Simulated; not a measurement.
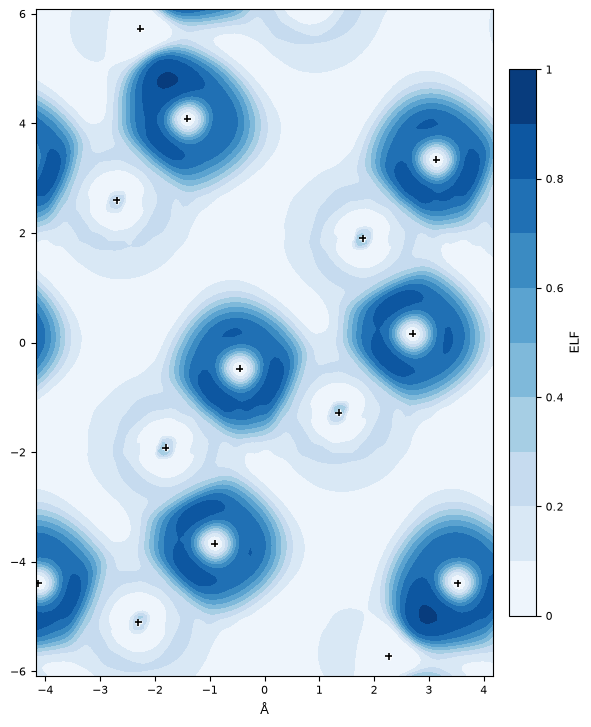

The ELF on a plane through atoms (crosses mark nuclei in the plane).

These are results of DFT PBE, scalar-relativistic, plane waves, PAW, not measurements.

Candidates:
A. BeGa17N18 (cell charge −1, with a compensating background) (cell with a defect), a = 7.65 Å, b = 7.65 Å, c = 7.65 Å, α = 78.22°, β = 78.22°, γ = 78.22°. 
B. SiO2, a = 7.11 Å, b = 7.11 Å, c = 7.37 Å, α = 90.00°, β = 90.00°, γ = 90.00°. Space group I-42d; a cell that goes back to a database of computed crystals (as listed there, or changed since), not necessarily the ambient phase.
C. Hf5NbSi6O24 (cell with a defect), a = 6.64 Å, b = 6.64 Å, c = 10.17 Å, α = 109.06°, β = 109.06°, γ = 90.00°. Spin-polarised.

Which candidate gave the map?

Candidate A: BeGa17N18 on the (11̄0) plane of the calculation cell, which holds Be, Ga and N. Be–N (1.84 Å): the ELF peaks at about 0.95 between the atoms (a shared but strongly polarised pair). Ga–N (1.98 Å): the ELF peaks at about 0.85 in the valence shell of N, 0.7 Å from its nucleus, and is about 0.50 at the midpoint.

Wall-clock times: PBE single point (24 atoms), 1.7 s; PBE relaxation (2 runs, 36 atoms), 18 to 38 s each. They ran on 8 threads of Arm Neoverse V1 or Arm Neoverse V2. The times give a sense of scale, and aren't a controlled comparison. The hosts were shared, so the times are rough. The program was a development build.
